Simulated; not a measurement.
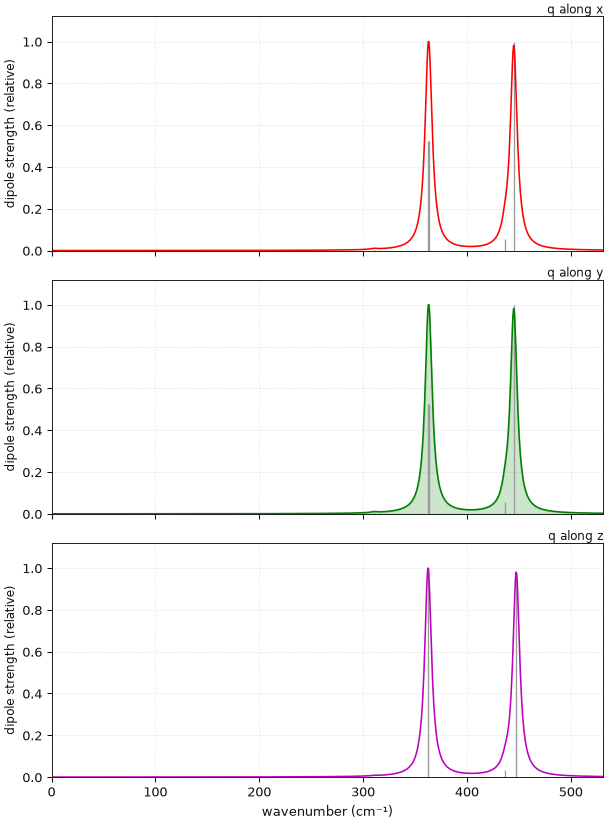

Calculation: optical phonons of an insulator on the approach to the zone centre along x, y and z with the field of polar modes, imaginary frequencies are negative, field response on a mesh refined by the program; plane waves with PAW datasets. Level: PBEsol, no spin polarisation.

```json
{"setting": "wave cutoff", "value": "420 eV"}
{"setting": "k mesh", "value": "12×12×12"}
{"setting": "occupations", "value": "fixed"}
{"setting": "pressure", "value": "7 GPa"}
```

Structure:
```
W S
1.0
     1.55137    0.89568    5.72771
    -1.55137    0.89568    5.72771
     0.00000   -1.79136    5.72771
W S
1 2
Direct
  0.99938 0.99938 0.99938
  0.75731 0.75731 0.75731
  0.57460 0.57460 0.57460
```

Caption: Polar optical modes, transverse and longitudinal, for each direction of approach to the zone centre for WS₂, space group R3m (No. 160). Lines are broadened by Lorentzians of 8 cm⁻¹ full width; each panel is scaled to its strongest line.

Along x the polar lines lie at 362.6, 363.6, 436.9, 445.1 cm⁻¹; along y the polar lines lie at 362.6, 363.6, 436.9, 445.1 cm⁻¹; along z the polar lines lie at 362.6, 437.1, 447.5 cm⁻¹ (lines above 2 % of the strongest).

Note: a crossing between the sampled k points may be missed; gap may have closed between mesh points.

Time and hardware: the PBEsol phonon run behind this took 6.8 min of wall time on one thread of Intel Xeon 6975P-C (Granite Rapids), with a peak memory of 1.7 GiB. The command was `dft run input.yaml --threads 1 --pin off --max-ram 3072MiB --backend cpu --events-out ev --progress --plain --runs-dir out`. The host was shared with other jobs. The program was a development build.
